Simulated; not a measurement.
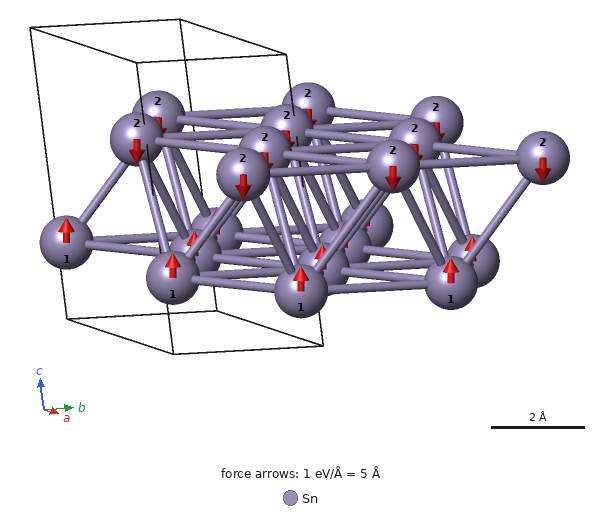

A changed version of a symmetric starting cell of Sn (made from another compound by putting Sn in place of Pb), with the computed forces as red arrows. Besides, all lengths are scaled by +2.4 % (volume +7.5 %). The picture is a ball-and-stick view of the conventional cell (2 times the calculation's cell), repeated 2 × 2 × 1 with one cell outlined, seen slightly off an axis. Lengths and directions refer to the drawn axes.

These are results of DFT PBEsol, scalar-relativistic, plane waves, PAW, not measurements. (plane-wave cutoff 420 eV; k-point mesh 14 × 14 × 8; occupations gaussian; smearing width 0.1 eV; no spin polarisation)

> Describe the distortion and the response.

The atoms keep their fractional coordinates. No relaxation follows. The starting cell wasn't computed here and needn't be at equilibrium, so the pressure needn't be due to the change alone. Near-neighbour distances before and after: Sn–Sn 3.404 → 3.483 to 3.489 Å, Sn–Sn 3.349 → 3.431 Å, Sn–Sn 3.310 → 3.391 Å, Sn–Sn 3.241 → 3.320 Å. The space group stays C2/m (No. 12). The pressure is −5.8 GPa (not all of it need come from the change, since the unchanged cell can be under pressure at this level too). The principal stresses (compression positive) are −5.1 GPa along [1 0 3] and −6.1 GPa across it. The largest forces, 0.11 eV/Å, act on Sn1 and Sn2; on Sn1 it points along [1 0 3].

Timing: the PBEsol single point behind this (2 atoms in its input) took 56 s on one thread (processor not recorded). Launch command: `dft run input.yaml --threads 1 --pin off --max-ram 1331MiB --backend cpu --events-out ev --progress --plain --runs-dir out`. The program was a development build.
